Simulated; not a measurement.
## A series of single points on GeSi₇

System: GeSi₇ (8 atoms in the cell).
Method: DFT r2SCAN, scalar-relativistic, plane waves, PAW, no spin polarisation.

The 8 runs differ only in the geometry, by a shift of atoms along one path in a fixed cell. The shift s is measured from run 5: Ge8 moves along the Cartesian direction (0.58, 0.58, 0.58). The structure derives from a Materials Project entry.

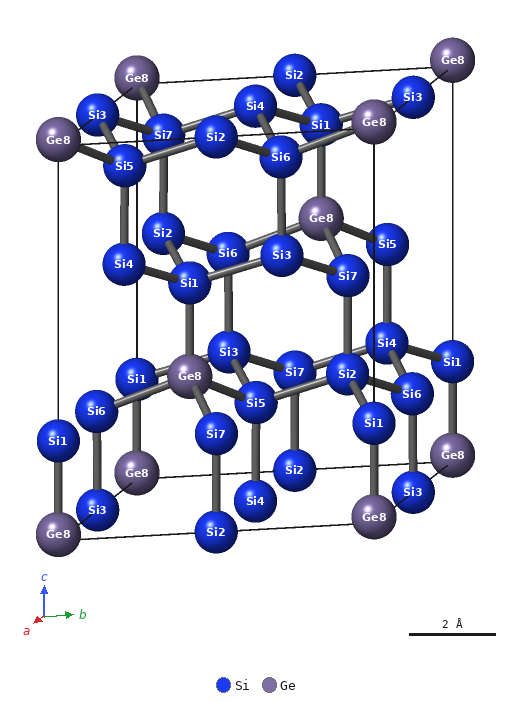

Figure 1. The structure of run 5 (ball-and-stick view of the cell 3 times as large as that of the calculation, set on its symmetry axes, seen slightly off an axis; atoms are numbered from 1 in the order of the input).

### Input of run 5
```yaml
crystal:
  lattice:
    - [5.46539507, 0.0, 0.0]
    - [0.0, 5.46539507, 0.0]
    - [0.0, 0.0, 5.46539507]
  atoms:
    - { symbol: Si, position: [0.25261521, 0.25261521, 0.25261521] }
    - { symbol: Si, position: [0.0, 0.5, 0.5] }
    - { symbol: Si, position: [0.5, 0.5, 0.0] }
    - { symbol: Si, position: [0.5, 0.0, 0.5] }
    - { symbol: Si, position: [0.74738479, 0.25261521, 0.74738479] }
    - { symbol: Si, position: [0.74738479, 0.74738479, 0.25261521] }
    - { symbol: Si, position: [0.25261521, 0.74738479, 0.74738479] }
    - { symbol: Ge, position: [0.015845614, 0.015845614, 0.015845614] }
basis:
  ecutwfc: 500
kpoints:
  mp_grid: { grid: [6, 6, 6] }
hamiltonian:
  xc: r2scan
scf:
  occupations: { method: gaussian, width: 0.05 }
output:
  forces: true
  stress: true
  eigenvalues: true
```

Command:
```bash
dft run input.yaml --threads 2 --pin off --max-ram 5120MiB --backend cpu --events-out ev --progress --plain --runs-dir out
```

Run 7 differs from it as follows:
```diff
-    - { symbol: Ge, position: [0.015845614, 0.015845614, 0.015845614] }
+    - { symbol: Ge, position: [0.0316912279, 0.0316912279, 0.0316912279] }
```

### Results, with one run withheld

```csv
run,shift s of Ge8 (Å),"free energy per atom, from the lowest run given (meV)",pressure (GPa),gap on the mesh (eV),force along the path (eV/Å)
1,−0.6000,103.87,1.18,0.25,2.972
2,−0.4500,51.19,0.73,0.35,2.561
3,−0.3000,11.21,0.34,0.38,1.606
4,−0.0750,0.00,0.22,0.53,−1.096
5,0.0000,16.33,0.42,0.49,−2.430
6,0.0750,46.46,0.79,0.45,−4.052
7,0.1500,?,?,?,?
8,0.2250,160.84,2.24,0.45,−8.445
```

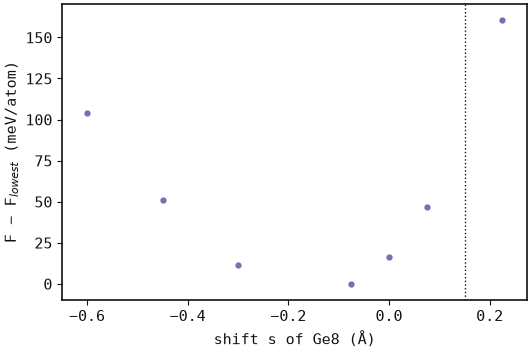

Figure 2. Free energy per atom of the runs given; the dotted line marks run 7.

Estimate the energy of run 7 from the others.

A cubic polynomial in the coordinate, fitted to the 7 runs given, misses them by at most 1.41 meV per atom. With x = s + 0.1607, it reads F = −6.5469 − 16.521 x + 868.98 x² + 766.58 x³ (meV per atom). At run 7 it gives 95.20 meV per atom, and the run itself gives 93.40. The slope of the fit gives a force −dF/ds of −5.964 eV/Å along the path (summed over the atoms that move), and the printed forces give −6.027 eV/Å. The fit has its minimum at s = −0.1513 Å. The gap on the mesh lies between 0.25 eV (run 1) and 0.53 eV (run 4); run 7 has 0.44 eV. These are gaps of this functional on this mesh, which can miss the band edges; they aren't the measured gap.

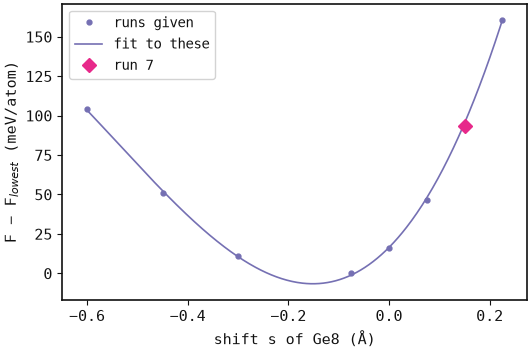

Figure 3. The fit and the withheld run.

### Output, shortened to warnings, some set-up lines, iterations and results (run 7)
```
Basis set: ecut = 500 eV, 4139 PW (Γ), exchange–correlation on 160×160×160 points (64 copies of the dense FFT grid, shifted against one another)
Symmetry: 6 space group operations
k-points: 32 of 216 (time reversal used)
Initial density: superposition of atomic densities (neutral atoms: chi_scale 0, normalization atom), corrected by the library's trained network
[...]
SCF iter   1: F=—  HF=-8775.502456 eV  |F-HF|=—  |Δ(HF+E_count)|=         —  Δρ=4.10e-3  dr2=3.13e-2  dr2_τ=4.66e-2  ethr=1.77e-3  ⟨swp⟩=7.8  Hψ=5014  notcnv=0  defer=1
SCF iter   2: F=—  HF=-8775.554508 eV  |F-HF|=—  |Δ(HF+E_count)|=   5.21e-2  Δρ=2.24e-3  dr2=7.03e-3  dr2_τ=4.88e-5  ethr=7.46e-5  ⟨swp⟩=2.2  Hψ=2023  notcnv=0  defer=94
SCF iter   3: F=—  HF=-8775.553435 eV  |F-HF|=—  |Δ(HF+E_count)|=   1.07e-3  Δρ=1.17e-3  dr2=1.74e-3  dr2_τ=1.62e-5  ethr=1.67e-5  ⟨swp⟩=2.0  Hψ=994  notcnv=0  defer=62
SCF iter   4: F=—  HF=-8775.553127 eV  |F-HF|=—  |Δ(HF+E_count)|=   3.09e-4  Δρ=1.33e-4  dr2=2.40e-5  dr2_τ=3.31e-7  ethr=4.13e-6  ⟨swp⟩=2.3  Hψ=1191  notcnv=0  defer=62
SCF iter   5: F=—  HF=-8775.553127 eV  |F-HF|=—  |Δ(HF+E_count)|=   2.70e-7  Δρ=3.18e-5  dr2=1.74e-6  dr2_τ=2.60e-8  ethr=5.72e-8  ⟨swp⟩=2.0  Hψ=1483  notcnv=0  defer=62
SCF iter   6: F=-8775.553128 eV  HF=-8775.553128 eV  |F-HF|=2.30e-8  |Δ(HF+E_count)|=   7.24e-7  Δρ=6.26e-6  dr2=7.89e-8  dr2_τ=8.87e-10  ethr=2.38e-10  ⟨swp⟩=8.2  Hψ=4769  …
SCF 1 converged in 6 iterations: F = -8775.553128 eV  dr2 = 7.89e-8
SCF converged after 6 iterations
Free energy (F): -8775.553128 eV
Harris-Foulkes:  -8775.553128 eV  (|F-HF|=2.30e-8)
Internal energy: -8775.553128 eV  (E = F + TS)
E sigma→0 (E₀):  -8775.553128 eV
Fermi energy:    6.777569 eV
--- Per-component energies (eV) ---
  E_band       = -150.127772
  E_kinetic    = 394.898888
  E_local      = -3230.421009  (includes V_loc(G=0)·N_el)
  E_nonlocal   = 595.635446
  E_hartree    = 1416.204203
  E_xc         = -430.125803
  E_vxc        = -416.799438  (∫ρ·V_xc dr)
  E_paw        = -5670.712732  (= ΣΔE_a)
  E_vpaw       = -343.339104  (= ΣTr[D̂ρ^β])
  E_aug_tail   = 0.000049  (compensation charges beyond the density's cutoff)
  E_vtau       = 17.486822  (kinetic-family band-sum trace: ∫τ·v_τ [+ j·A + Jᵃ·Aᵃ] dr)
  E_ewald      = -1849.411372
  E_core_change = -1.620797  (= ΣΔE_core)
  E_smearing   = -0.000000  (= −TS)
  E_closure    = -0.000000  (closes the sum)
  Σ components = -8775.553128   (vs F -8775.553128, Δ=0.00e0)
--- Forces (eV/Å), atoms counted from 1 ---
  atom   1  Si     2.49385129     2.49385129     2.49385129
  atom   2  Si    -0.27260682     0.15977725     0.15977725
  atom   3  Si     0.15977725     0.15977725    -0.27260682
  atom   4  Si     0.15977725    -0.27260682     0.15977725
  atom   5  Si     0.55711407    -0.17556030     0.55711407
  atom   6  Si     0.55711407     0.55711407    -0.17556030
  atom   7  Si    -0.17556030     0.55711407     0.55711407
  atom   8  Ge    -3.47945262    -3.47945262    -3.47945262
  max |Σ_I F_I| component: 1.42e-5 eV/Å
--- Stress (GPa, compression-positive) ---
        1.381337       2.629929       2.629929
        2.629929       1.381337       2.629929
        2.629929       2.629929       1.381337
  P = ⅓ Tr σ = 1.3813 GPa (13.813 kbar)
```

Timing: 8 timed runs behind this (r2SCAN single point; inputs of 8 atoms) needed 6.7 to 7.3 s of wall time each (median 7.1 s), on 2 threads of Intel Xeon 6975P-C (Granite Rapids). The hosts were shared, so the times are rough. The program was a development build.
